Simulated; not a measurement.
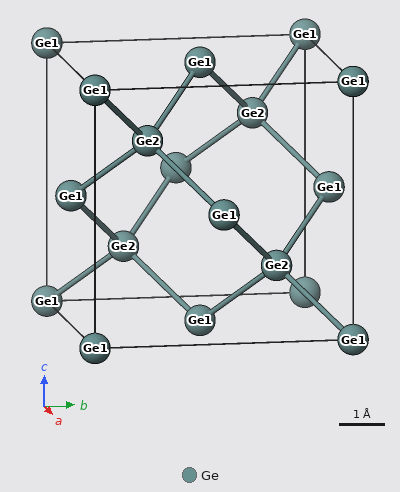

**Figure 1.** The input geometry of run 1 (ball-and-stick view of the cell 4 times as large as that of the calculation, set on its symmetry axes, seen slightly off an axis; atoms are numbered from 1 in the order of the input). An atom can appear more than once, as a periodic image. Near neighbours in the periodic cell (some may lie outside the picture): Ge has 4 Ge at 2.54 Å.

**Mending a single-point calculation on Ge**

System: Ge (2 atoms in the cell).
Method of run 1: DFT, PBE, plane waves, PAW, no spin polarisation.

The structure derives from an entry of the Crystallography Open Database. Some settings of this run were made unusual or wrong on purpose. Text and figures count atoms from 1; the logs count them from 0 in places.

## Input, run 1
```yaml
crystal:
  lattice:
    - [0.0, 2.9370319031, 2.9370319031]
    - [2.9370319031, 0.0, 2.9370319031]
    - [2.9370319031, 2.9370319031, 0.0]
  atoms:
    - { symbol: Ge, position: [0.0, 0.0, 0.0] }
    - { symbol: Ge, position: [0.25, 0.25, 0.25] }
basis:
  ecutwfc: 420
kpoints:
  mp_grid: { grid: [1, 1, 1] }
hamiltonian:
  xc: pbe
scf:
  occupations: { method: gaussian, width: 0.1 }
  max_iter: 60
output:
  forces: true
  eigenvalues: true
  stress: true
```

Command:
```bash
dft run input.yaml --threads 1 --pin off --max-ram 2560MiB --backend cpu --events-out ev --progress --plain --runs-dir out
```

Hardware: 1 thread of Arm Neoverse V2, 24 GiB of memory available, shared host.

## Output, shortened to warnings, some set-up lines, iterations and results (run 1)
```
Basis set: ecut = 420 eV, 965 PW (Γ), exchange–correlation on 60×60×60 points (8 copies of the dense FFT grid, shifted against one another)
Symmetry: 48 space group operations
k-points: 1
Initial density: superposition of atomic densities (neutral atoms: chi_scale 0, normalization atom), corrected by the library's trained network
[...]
SCF iter   1: F=—  HF=-8573.589272 eV  |F-HF|=—  |Δ(HF+E_count)|=         —  Δρ=4.32e-2  dr2=1.19e0  ethr=1.77e-3  ⟨swp⟩=4.0  Hψ=77  notcnv=0
SCF iter   2: F=—  HF=-8573.166625 eV  |F-HF|=—  |Δ(HF+E_count)|=   4.23e-1  Δρ=1.91e-2  dr2=1.46e-1  ethr=1.77e-3  ⟨swp⟩=2.0  Hψ=44  notcnv=0
SCF iter   3: F=—  HF=-8573.230449 eV  |F-HF|=—  |Δ(HF+E_count)|=   6.38e-2  Δρ=1.57e-2  dr2=9.99e-2  ethr=5.21e-4  ⟨swp⟩=2.0  Hψ=36  notcnv=0
SCF iter   4: F=—  HF=-8573.133759 eV  |F-HF|=—  |Δ(HF+E_count)|=   9.67e-2  Δρ=3.14e-3  dr2=6.32e-3  ethr=3.57e-4  ⟨swp⟩=2.0  Hψ=36  notcnv=0
SCF iter   5: F=—  HF=-8573.140558 eV  |F-HF|=—  |Δ(HF+E_count)|=   6.80e-3  Δρ=2.92e-4  dr2=3.88e-5  ethr=2.26e-5  ⟨swp⟩=2.0  Hψ=31  notcnv=0
SCF iter   6: F=—  HF=-8573.140795 eV  |F-HF|=—  |Δ(HF+E_count)|=   2.37e-4  Δρ=4.57e-5  dr2=7.08e-7  ethr=1.39e-7  ⟨swp⟩=2.0  Hψ=23  notcnv=0
SCF iter   7: F=-8573.140802 eV  HF=-8573.140802 eV  |F-HF|=1.97e-8  |Δ(HF+E_count)|=   6.54e-6  Δρ=2.61e-6  dr2=2.37e-9  ethr=3.57e-10  ⟨swp⟩=7.0  Hψ=74  notcnv=0
SCF 1 converged in 7 iterations: F = -8573.140802 eV  dr2 = 2.37e-9
SCF converged after 7 iterations
Free energy (F): -8573.140802 eV
Harris-Foulkes:  -8573.140802 eV  (|F-HF|=1.97e-8)
Internal energy: -8572.986540 eV  (E = F + TS)
E sigma→0 (E₀):  -8573.063671 eV
Entropy (-TS):   -0.154262 eV (-77.131 meV/atom)
Fermi energy:    8.162095 eV
--- Per-component energies (eV) ---
  E_band       = -263.285888
  E_kinetic    = 248.926429
  E_local      = -5154.386412  (includes V_loc(G=0)·N_el)
  E_nonlocal   = 828.829377
  E_hartree    = 2274.235831
  E_xc         = -158.346939
  E_vxc        = -137.462349  (∫ρ·V_xc dr)
  E_paw        = -4024.033145  (= ΣΔE_a)
  E_vpaw       = -597.663877  (= ΣTr[D̂ρ^β])
  E_aug_tail   = 0.000669  (compensation charges beyond the density's cutoff)
  E_ewald      = -2588.212351
  E_smearing   = -0.154262  (= −TS)
  E_closure    = -0.000000  (closes the sum)
  Σ components = -8573.140802   (vs F -8573.140802, Δ=0.00e0)
--- Forces (eV/Å), atoms counted from 1 ---
  atom   1  Ge    -0.00000000     0.00000000     0.00000000
  atom   2  Ge     0.00000000     0.00000000    -0.00000000
  max |Σ_I F_I| component: 4.41e-24 eV/Å
--- Stress (GPa, compression-positive) ---
       80.944152       0.000000       0.000000
        0.000000      80.944152       0.000000
        0.000000      -0.000000      80.944152
  P = ⅓ Tr σ = 80.9442 GPa (809.442 kbar)
```

Q: Diagnose this run and give a change of the input that cures it.

A: A setting was made wrong on purpose: one k-point for a small cell (`kpoints.mp_grid.grid`). One point cannot sample the zone of a small cell. The program still converged; that alone doesn't make its numbers results for the intended system.

A run of the same system that converges differs from this input as follows (lines with − go, lines with + come):
```diff
-  mp_grid: { grid: [1, 1, 1] }
+  mp_grid: { grid: [14, 14, 14] }
-  max_iter: 60
```

## Output, shortened to warnings, some set-up lines, iterations and results (run 2)
```
Basis set: ecut = 420 eV, 965 PW (Γ), exchange–correlation on 60×60×60 points (8 copies of the dense FFT grid, shifted against one another)
Symmetry: 48 space group operations
k-points: 104 of 2744
Initial density: superposition of atomic densities (neutral atoms: chi_scale 0, normalization atom), corrected by the library's trained network
[...]
SCF iter   1: F=—  HF=-8589.940246 eV  |F-HF|=—  |Δ(HF+E_count)|=         —  Δρ=1.69e-3  dr2=2.11e-3  ethr=1.77e-3  ⟨swp⟩=5.6  Hψ=8731  notcnv=0
SCF iter   2: F=—  HF=-8589.939722 eV  |F-HF|=—  |Δ(HF+E_count)|=   5.25e-4  Δρ=1.21e-3  dr2=1.21e-3  ethr=7.53e-6  ⟨swp⟩=1.8  Hψ=2810  notcnv=0
SCF iter   3: F=—  HF=-8589.939969 eV  |F-HF|=—  |Δ(HF+E_count)|=   2.47e-4  Δρ=5.80e-4  dr2=1.61e-4  ethr=4.31e-6  ⟨swp⟩=3.0  Hψ=3345  notcnv=0
SCF iter   4: F=—  HF=-8589.939930 eV  |F-HF|=—  |Δ(HF+E_count)|=   3.86e-5  Δρ=3.22e-4  dr2=4.24e-5  ethr=5.73e-7  ⟨swp⟩=2.0  Hψ=3214  notcnv=0
SCF iter   5: F=—  HF=-8589.939996 eV  |F-HF|=—  |Δ(HF+E_count)|=   6.58e-5  Δρ=1.36e-4  dr2=5.16e-6  ethr=1.51e-7  ⟨swp⟩=2.0  Hψ=3329  notcnv=0
SCF iter   6: F=—  HF=-8589.939997 eV  |F-HF|=—  |Δ(HF+E_count)|=   7.57e-7  Δρ=5.43e-5  dr2=5.11e-7  ethr=1.84e-8  ⟨swp⟩=2.0  Hψ=3329  notcnv=0
SCF iter   7: F=-8589.939998 eV  HF=-8589.939998 eV  |F-HF|=6.39e-9  |Δ(HF+E_count)|=   5.70e-7  Δρ=1.09e-5  dr2=2.17e-8  ethr=3.57e-10  ⟨swp⟩=5.1  Hψ=8362  notcnv=0
SCF 1 converged in 7 iterations: F = -8589.939998 eV  dr2 = 2.17e-8
SCF converged after 7 iterations
Free energy (F): -8589.939998 eV
Harris-Foulkes:  -8589.939998 eV  (|F-HF|=6.39e-9)
Internal energy: -8589.939191 eV  (E = F + TS)
E sigma→0 (E₀):  -8589.939594 eV
Entropy (-TS):   -0.000806 eV (-0.403 meV/atom)
Fermi energy:    7.098427 eV
--- Per-component energies (eV) ---
  E_band       = -333.161271
  E_kinetic    = 220.247179
  E_local      = -5100.295143  (includes V_loc(G=0)·N_el)
  E_nonlocal   = 835.470407
  E_hartree    = 2231.335632
  E_xc         = -149.884521
  E_vxc        = -127.486540  (∫ρ·V_xc dr)
  E_paw        = -4038.601071  (= ΣΔE_a)
  E_vpaw       = -623.777928  (= ΣTr[D̂ρ^β])
  E_aug_tail   = 0.000676  (compensation charges beyond the density's cutoff)
  E_ewald      = -2588.212351
  E_smearing   = -0.000806  (= −TS)
  E_closure    = -0.000000  (closes the sum)
  Σ components = -8589.939998   (vs F -8589.939998, Δ=0.00e0)
--- Forces (eV/Å), atoms counted from 1 ---
  atom   1  Ge     0.00000000    -0.00000000     0.00000000
  atom   2  Ge     0.00000000     0.00000000     0.00000000
  max |Σ_I F_I| component: 2.31e-17 eV/Å
--- Stress (GPa, compression-positive) ---
       -2.959637       0.000000      -0.000000
        0.000000      -2.959637      -0.000000
        0.000000       0.000000      -2.959637
  P = ⅓ Tr σ = -2.9596 GPa (-29.596 kbar)
```

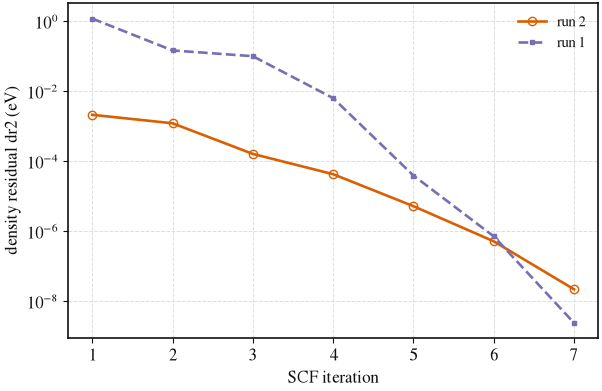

**Figure 2.** Convergence of the two runs: density residual dr2 against the SCF iteration. Run 2 takes 7 iterations in all, and run 1 takes 7.

## The two runs side by side

| quantity | run 1 | run 2 |
| --- | --- | --- |
| outcome | converged | converged |
| free energy per atom (eV) | −4286.5704 | −4294.9700 |
| energy per atom, smearing taken to zero (eV) | −4286.5318 | −4294.9698 |
| gap on the mesh (eV) | 0.00 | 0.00 |
| pressure (GPa) | 80.94 | −2.96 |
| largest force (eV/Å) | 0.000 | 0.000 |
| SCF iterations | 7 | 7 |
| irreducible k-points | 1 | 104 |
| plane waves at Γ | 965 | 965 |

The free energy of run 2 is 8399.6 meV per atom lower, which comes mainly from the change of mesh; a solver setting shouldn't move a converged energy. The pressure goes from 80.94 to −2.96 GPa. The number of SCF iterations is the same. The irreducible k-points go from 1 to 104.
